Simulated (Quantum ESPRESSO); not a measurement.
System: WO₃ (space group Pm-3m).

Computed with Quantum ESPRESSO 7.5: plane-wave DFT, no spin polarisation; energies at scaled volumes of the given cell, shape and fractions fixed, counted from the fit's minimum, third-order Birch-Murnaghan fit. All runs: no spin polarisation.

```
       setting        value
        k mesh        7×7×7
   occupations  Fermi–Dirac
smearing width      0.05 eV
   wave cutoff     761.9 eV
density cutoff      6095 eV
```

Settings that differ: PBEsol: potentials GBRV-1.5-PBEsol; LDA: potentials GBRV-1.5-LDA.

What does the calculation give for the pressure against volume, with one curve for each functional? The cases: PBEsol; LDA.

The fitted equilibrium volumes, smallest first, are LDA 13.592, PBEsol 13.825 Å³/atom. The fitted bulk moduli, smallest first, are PBEsol 247.8, LDA 260.3 GPa. For PBEsol, the pressure falls from 18.40 GPa at volume 12.96 Å³/atom to −12.26 GPa at 14.61 Å³/atom, and changes sign near 13.82 Å³/atom. For LDA, the pressure falls from 13.65 GPa at volume 12.96 Å³/atom to −16.20 GPa at 14.61 Å³/atom, and changes sign near 13.58 Å³/atom.

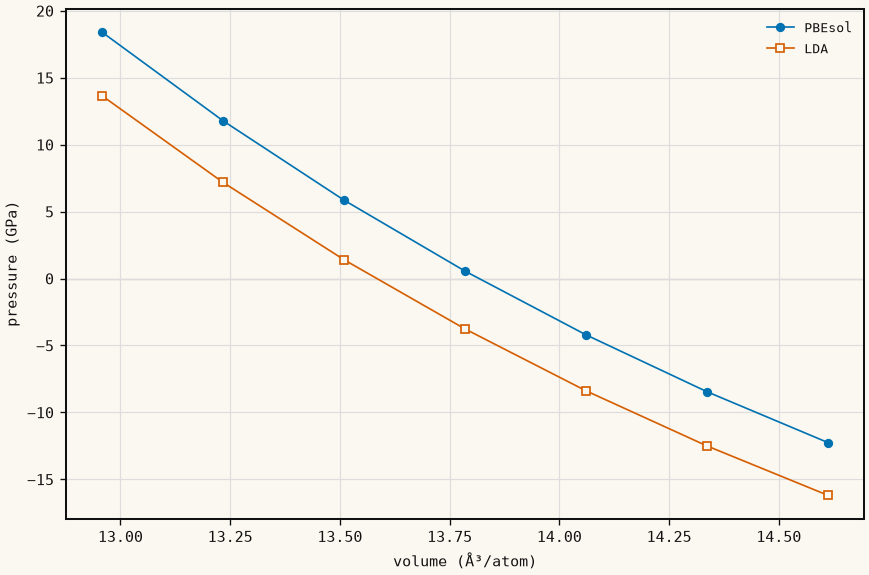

Wall times with 4 atoms in the input: PBEsol single point (7 runs), 24 to 33 s each; LDA single point (7 runs), 26 to 29 s each; LDA equation of state, 3.2 min; PBEsol equation of state, 3.3 min. They ran on 2 MPI ranks of Intel Xeon Platinum 8259CL (Skylake/Cascade Lake). Each time covers all that its run computed. The hosts were shared, so the times are rough.
